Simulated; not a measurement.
## Electronic structure of Al2O3 in real space

The calculation's input:

```
crystal:
  lattice:
    - [4.613777, 0.0, 0.0]
    - [0.0, 9.563279, 0.0]
    - [0.0, 0.0, 3.119862]
  atoms:
    - { symbol: Al, position: [0.982975, 0.824573, 0.0] }
    - { symbol: Al, position: [0.017025, 0.175427, 0.0] }
    - { symbol: Al, position: [0.482975, 0.675427, 0.5] }
    - { symbol: Al, position: [0.517025, 0.324573, 0.5] }
    - { symbol: O, position: [0.5, 0.5, 0.5] }
    - { symbol: O, position: [0.123635, 0.75305, 0.5] }
    - { symbol: O, position: [0.376365, 0.25305, 0.0] }
    - { symbol: O, position: [0.623635, 0.74695, 0.0] }
    - { symbol: O, position: [0.0, 0.0, 0.0] }
    - { symbol: O, position: [0.876365, 0.24695, 0.5] }
hamiltonian:
  xc: pbe
  pseudopotentials: { kind: paw }
kpoints:
  mp_grid: { grid: [6, 3, 9] }
scf:
  occupations: { method: fermi_dirac, width: 0.05 }
basis:
  ecutwfc: "250 eV"
output:
  forces: true
  stress: true
  eigenvalues: true
  write_density: true
  write_potential: true
  elf: true
  volumetric_format: npy
```

Run with:

```sh
dft run input.yaml --threads 4 --pin off --max-ram 11264MiB --backend cpu --events-out ev --progress --plain --runs-dir out
```

Below, planes, directions and counts refer to the conventional cell (a = 4.61 Å, b = 9.56 Å, c = 3.12 Å, α = 90.00°, β = 90.00°, γ = 90.00°).

Space group Pnnm; a cell that goes back to a database of computed crystals (as listed there, or changed since), not necessarily the ambient phase; computed pressure about 2 GPa in this cell; the program warned that the cutoff is below the recommended one.

The calculation used Kohn-Sham DFT of a periodic cell, PBE, built-in PAW.

In a PAW calculation such maps are meaningful between the atoms, not at the nuclei.

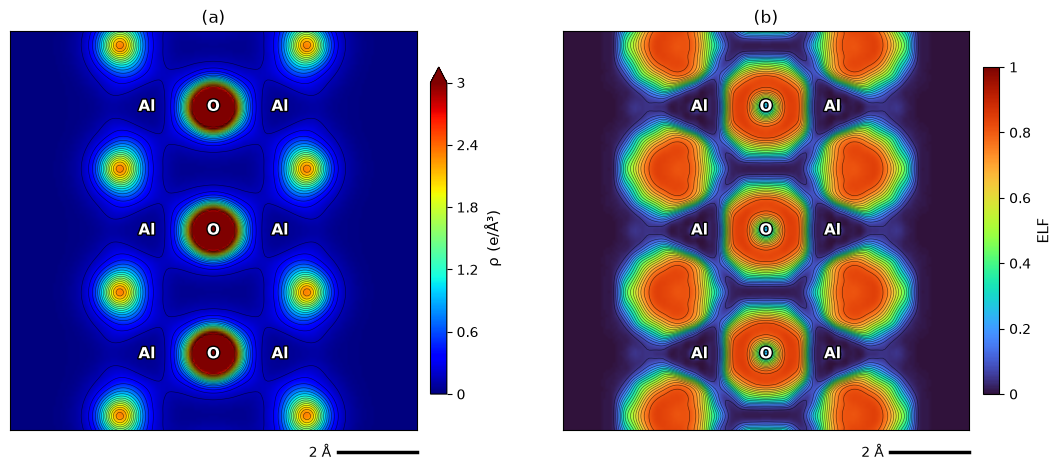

Figure 1. (a) valence electron density; (b) ELF on the (100) plane of the conventional cell.

### Read the bonding off the picture.

Atoms in the plane: Al and O.
Atoms just off the plane (O, 0.6 Å away) can leave unmarked features too.
Al–O (1.68 Å): ρ is about 0.89 e/Å³ halfway; the ELF peaks at about 0.85 in the valence shell of O, 0.6 Å from its nucleus, and is about 0.80 at the midpoint.
Between the atoms the lowest density in this plane is 0.002 e/Å³.
The ELF also peaks beside O, away from the bonds: lone-pair regions.

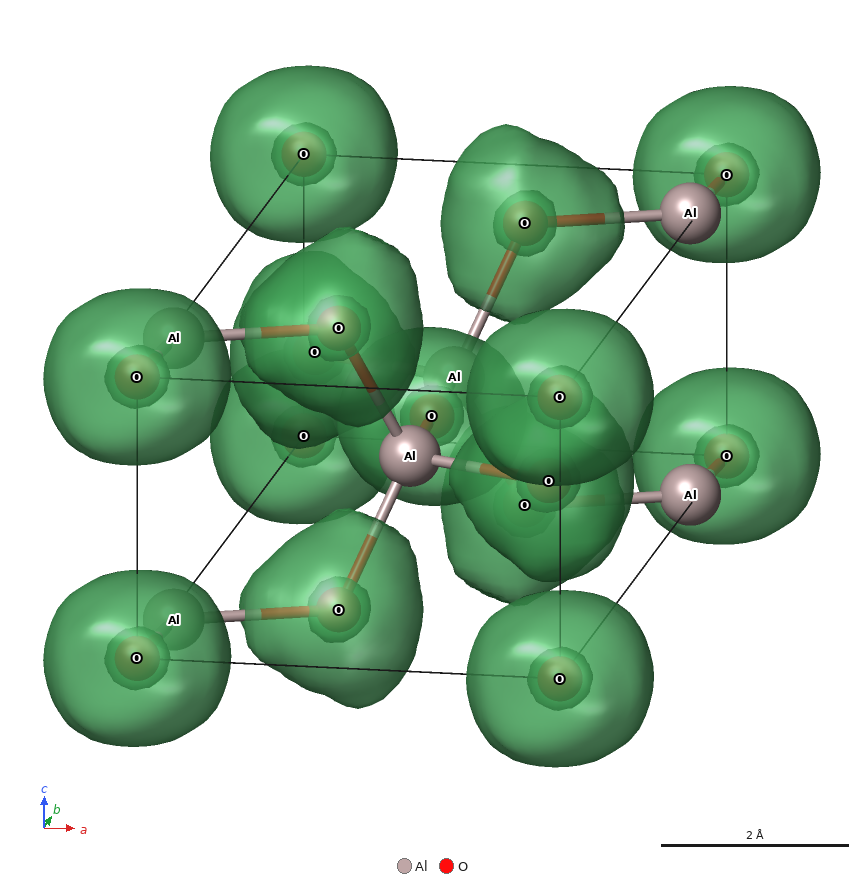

Figure 2. Isosurface of the electron localisation function at 0.65 (green), seen slightly off an axis. Only the valence region is drawn (cores and ρ < 0.01 e/Å³ removed). Sticks mark near contacts.

### Describe the localisation domains.

The surface consists of six regions on O in which the atom's valence shell and bonds are merged, counted in one cell of 10 atoms. Any copies at cell faces, edges or corners count once. Along the contacts the grid gives the following. Al–O (1.82 Å): the ELF peaks at about 0.85 in the valence shell of O, 0.7 Å from its nucleus, and is about 0.80 at the midpoint.

### Metal or insulator at this level of theory?

It is gapped, with a Kohn–Sham gap of 3.3 eV at the computed k-points (the band edges may lie off the mesh, which would make the gap smaller).

Run time: a run of the PBE single point behind this (10 atoms in its input) took 1.7 s of wall time on 4 threads of Arm Neoverse V2, with a peak memory of 0.38 GiB. The host was shared, and the program was a development build.
